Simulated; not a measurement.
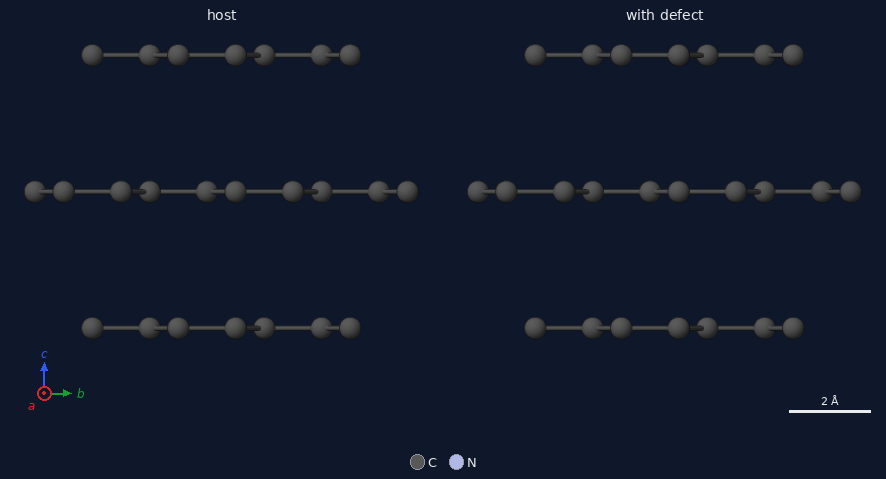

Left: perfect C. Right: the same region with one point defect, after relaxing the atoms in a supercell of 36 sites. The picture is a ball-and-stick view of the atoms within 5.4 Å of one point, in a slice 5.0 Å thick across the line of sight, seen along the a axis.

These are results of DFT, PBE, plane-wave PAW, default files, scalar-relativistic, not measurements. Set-up: plane-wave cutoff 420 eV; k-point mesh 3 × 3 × 3; occupations fermi dirac; smearing width 0.01 eV; collinear spin. The axes drawn are those of the host's conventional cell.

Q: Which defect is it?

A: A carbon atom is replaced by nitrogen.

The charge state of the cell is 0.

Q: How does the lattice respond?

A: In the host the C atom has 3 C at 1.43 Å; the N atom ends with 3 C at 1.42 Å. The cell's net moment is 0.20 μB.

Limits of the set-up: the periodic images lie only 6.8 Å apart, so the values are limited by the cell's size.

Run time: the run behind this (36 atoms in its input) took 3.3 min of wall time on one thread of Arm Neoverse V2. The machine was shared with other jobs. The program was a development build.
